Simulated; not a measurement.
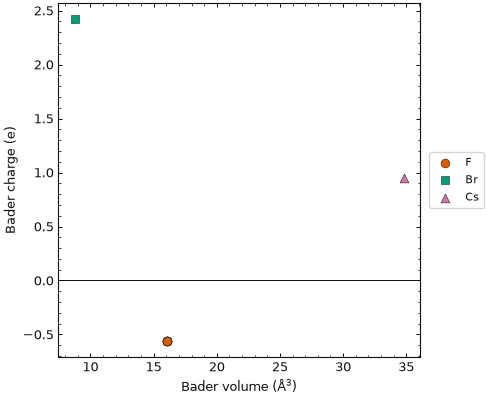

Write a caption with the findings.

Bader charges of the atoms (positive: electrons lost), against the volumes of their basins. System: CsBrF6, space group R-3, 8 atoms in the cell. DFT with PBE, PAW plane waves, no spin polarisation, 5×5×5 k mesh, Gaussian smearing of 0.013 eV.

The Bader charges are Br +2.42 e, Cs +0.95 e and F −0.56 e. Summed over the cell, Br gives up most (2.4 e) and F takes most (3.4 e). Cs has the largest basins, 34.8 Å³ on average, and Br the smallest, 8.7 Å³.

The atoms aren't at rest in this cell (largest force 0.9 eV/Å), so the relaxed material can differ. The cell is at 6 GPa in this functional.

Time and hardware: the run behind this (8 atoms in its input) took 62 s of wall time on one thread (processor not recorded). The program was a development build.
